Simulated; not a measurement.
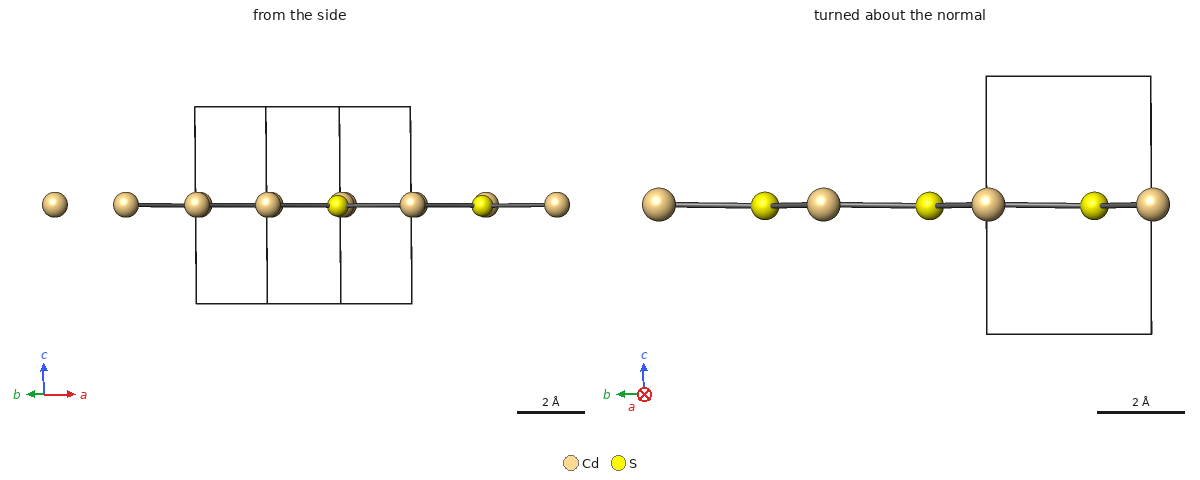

A ball-and-stick picture of a periodic sheet, seen from the side and turned about the normal. The surface normal points up in side views; the box is the simulation cell. 2×3 cells are drawn in the plane, with atoms at the edges repeated.

The cell holds 1 Cd, 1 S.

Q: How is each face terminated?

A: The top face ends in Cd and S, the bottom face in Cd and S. The two faces are alike.

Q: How far does the slab extend along the normal?

A: About 0.0 Å from the lowest to the highest atom, with about 6 Å of vacuum to the next image.

Q: Describe the bonding.

A: The neighbours of Cd are three S in a distorted trigonal planar arrangement at about 2.4 to 2.6 Å. S sits among three Cd in a distorted trigonal planar arrangement at about 2.4 to 2.6 Å. The contacts within bonding distance build CdS layers parallel to the surface.

The model was built from a structure listed in the Materials Project. The cell was then strained or its atoms displaced on purpose. It was run through an electronic-structure code as a DFT input.

Time and hardware: the PBE single point behind this (2 atoms in its input) took 82 s on one thread (processor not recorded). Command: `dft run input.yaml --threads 1 --pin off --max-ram 1331MiB --backend cpu --events-out ev --progress --plain --runs-dir out`. The program was a development build.
